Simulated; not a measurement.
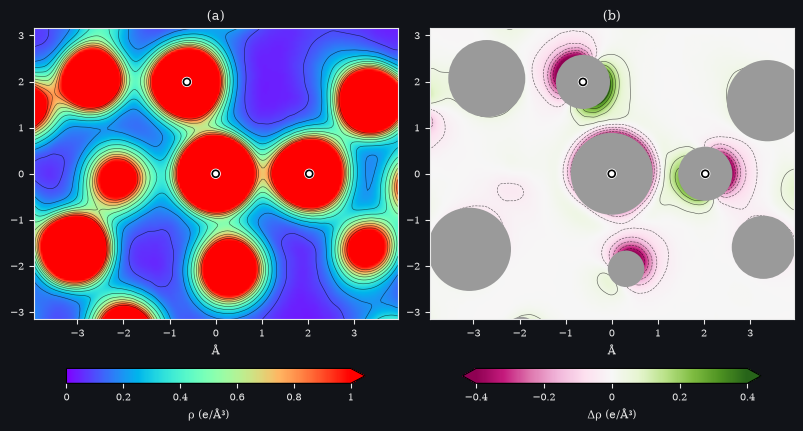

A point defect in ZrO2, in a 48-site supercell (relaxed): (a) valence pseudo-density and (b) its difference from the perfect crystal, on a plane through the defect site (centre) and two of its neighbours; periodic copies of the defect may show near the edges. Circles mark nuclei; grey discs cover the cores in (b).

Host space group Pca2_1; k mesh 2×2×2, Gaussian smearing of 0.05 eV; spin-polarised. Periodic copies of the defect are only 8.9 Å apart, so its states may overlap. The defect started at one place with small seeded moments; other sites and spin states weren't tried.

These are results of an electronic-structure code, DFT PBE, scalar-relativistic, plane waves, PAW, not measurements.

Question: Which defect is it: Sn on a zirconium site, a zirconium vacancy or an oxygen vacancy?

Answer: Sn on a zirconium site: the site holds an atom whose density differs from that of its host twins. Counted by group, the number of valence electrons is unchanged (the map also holds the semicore shells that the PAW files keep).

Timing: 3 timed runs behind this (inputs of 48 atoms) took 8.5 s to 2.5 min of wall time each, on 4 threads of Intel Xeon Platinum 8488C (Sapphire Rapids). The machines were shared with other jobs. The program was a development build.
